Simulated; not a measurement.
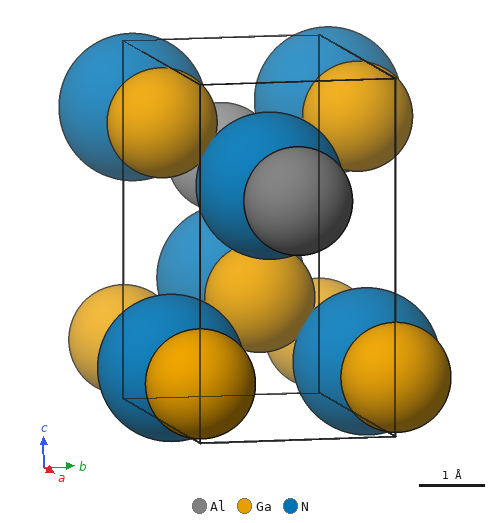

This space-filling model is shown slightly off an axis. One conventional unit cell is framed, with atoms on its boundary repeated.

AlGa3N4, space group Pm (No. 6), a = 5.11 Å, b = 3.14 Å, c = 5.64 Å, α = 90.00°, β = 90.04°, γ = 90.00°.

Calculation details: unnamed code, DFT r2SCAN, scalar-relativistic, plane waves, PAW; a cutoff energy of 500 eV, the zone sampled with 6×8×4 points, Gaussian smearing of 0.02 eV, no spin polarisation.

> Classify it as metallic or gapped, with the value.

A semiconductor at this level, with a gap of 2.69 eV on the k-mesh (the true edges may lie between mesh points, so the gap can be somewhat smaller).

Origin of the cell: a structure listed in the Materials Project. It was relaxed with the program, DFT r2SCAN, scalar-relativistic, plane waves, PAW under a constraint or pressure on the cell, so some stress remains.

Time and hardware: the r2SCAN cell relaxation behind this (8 atoms in its input) needed 2.3 min of wall time on 2 threads of Arm Neoverse V1, with a peak memory of 0.64 GiB. The host was shared, so the time is rough. The program was a development build.
